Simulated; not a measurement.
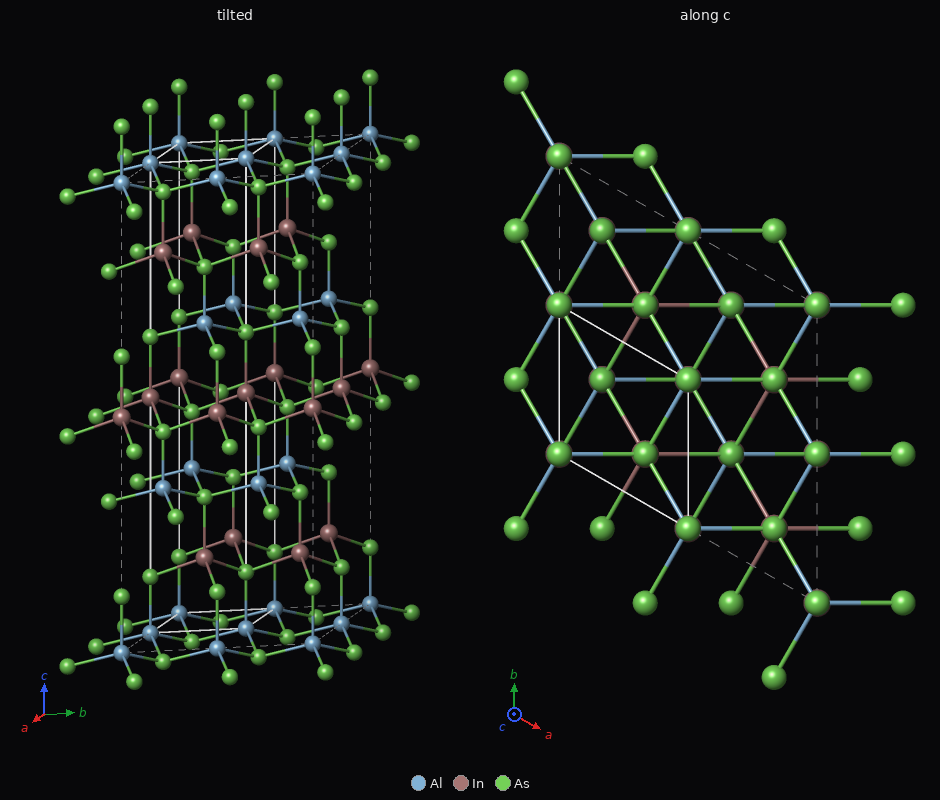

We look at a ball-and-stick model of the crystal slightly off an axis and along the c axis. The structure is repeated 2×2×1 times; solid lines mark one conventional unit cell. Some atoms of the next cells are drawn as well.

AlInAs2, space group R3m (No. 160), a = 4.15 Å, b = 4.15 Å, c = 20.38 Å, α = 90.00°, β = 90.00°, γ = 120.00°.

Setup: DFT PBEsol, scalar-relativistic, plane waves, PAW; E_cut = 420 eV, k-points about 0.18 Å⁻¹ apart, Gaussian smearing of 0.01 eV, no spin polarisation.

What is the electronic character?

A semiconductor at this level, with a gap of 0.51 eV on the k-mesh (the true edges may lie between mesh points, so the gap can be somewhat smaller).

The starting point was a structure listed in the Materials Project, with elements exchanged, so it need not be a known form of the compound. The structure drawn was relaxed with DFT PBEsol, scalar-relativistic, plane waves, PAW.

Timing: the PBEsol cell relaxation behind this (12 atoms in its input) took 3.7 min of wall time on 2 threads of Arm Neoverse V1, with a peak memory of 1.4 GiB. The host was shared, so the time is rough. The program was a development build.
